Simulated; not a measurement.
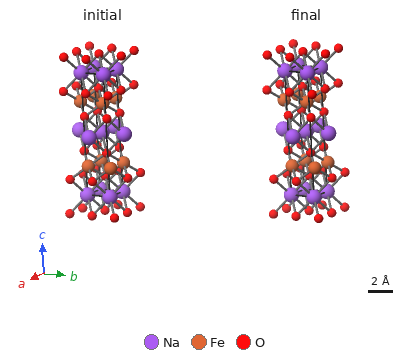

The structure of crystalline NaFeO2 (set up in R-3m) before (left) and after (right) a relaxation, at one scale.

Style: ball-and-stick. Shown: the reduced cell, slightly off an axis. Lengths and directions refer to the drawn axes.

Case: antiferromagnetic, doubled cell, propagation vector (1/2, 1/2, 1/2).

Level of theory: DFT PBE, scalar-relativistic, plane waves, PAW.

Input file:
```yaml
crystal:
  lattice:
    - [1.5090029946, -0.8712232851, 10.674109434]
    - [-1.5090029946, -0.8712232851, 10.674109434]
    - [0.0, -3.4848931405, 10.674109434]
  atoms:
    - { symbol: Na, position: [0.0, 0.0, 0.0] }
    - { symbol: Fe, position: [0.5, 0.5, 0.75], spin: 4.0 }
    - { symbol: O, position: [0.76513884, 0.76513884, 0.61743058], spin: 1.0 }
    - { symbol: O, position: [0.23486116, 0.23486116, 0.88256942], spin: 1.0 }
    - { symbol: Na, position: [0.0, 0.0, 0.5] }
    - { symbol: Fe, position: [0.5, 0.5, 0.25], spin: -4.0 }
    - { symbol: O, position: [0.76513884, 0.76513884, 0.11743058], spin: -1.0 }
    - { symbol: O, position: [0.23486116, 0.23486116, 0.38256942], spin: -1.0 }
basis:
  ecutwfc: 420
kpoints:
  mp_grid: { grid: [18, 18, 9] }
hamiltonian:
  xc: pbe
scf:
  occupations: { method: gaussian, width: 0.1 }
  lower_state_search: "off"
output:
  forces: true
  stress: true
  eigenvalues: true
  populations: true
magnetization:
  spin_polarized: true
relax:
  adjacent_minimum: "off"
  f_tol: 0.01
  max_steps: 60
  cell: { stress_tol: 0.05 }
```

Run as
```bash
dft run input.yaml --threads 1 --pin off --max-ram 2560MiB --backend cpu --events-out ev --progress --plain --runs-dir out
```

> What changed between the two?

The run was cut off at its time limit before it had confirmed the relaxation, so the last structure need not be the relaxed one. After 3 geometry steps the energy has fallen by 5.2 meV per atom. The largest force component goes from 0.18 to 0.0048 eV/Å. Pressure: 5.40 GPa at the start and 0.00 GPa at the end. The largest moves relative to the cell, 0.005 Å, are those of O3, O4, O7 and O8. O7 goes along [−1 −1 3]. Fe and Na stay in place. Cell: a = b 3.018 → 3.053 Å (+1.2 %), c 10.815 → 10.981 Å (+1.5 %). Volume +3.9 %. Near-neighbour distances that change, for instance: Na1–Na1 3.018 → 3.053 Å, Na1–O3 2.350 → 2.385 Å, Fe2–O7 2.056 → 2.080 Å. The space group stays R-3m (No. 166). The run took 9.5 min on 1 thread of Arm Neoverse V1, with other jobs on the host, peak memory 1.9 GiB.
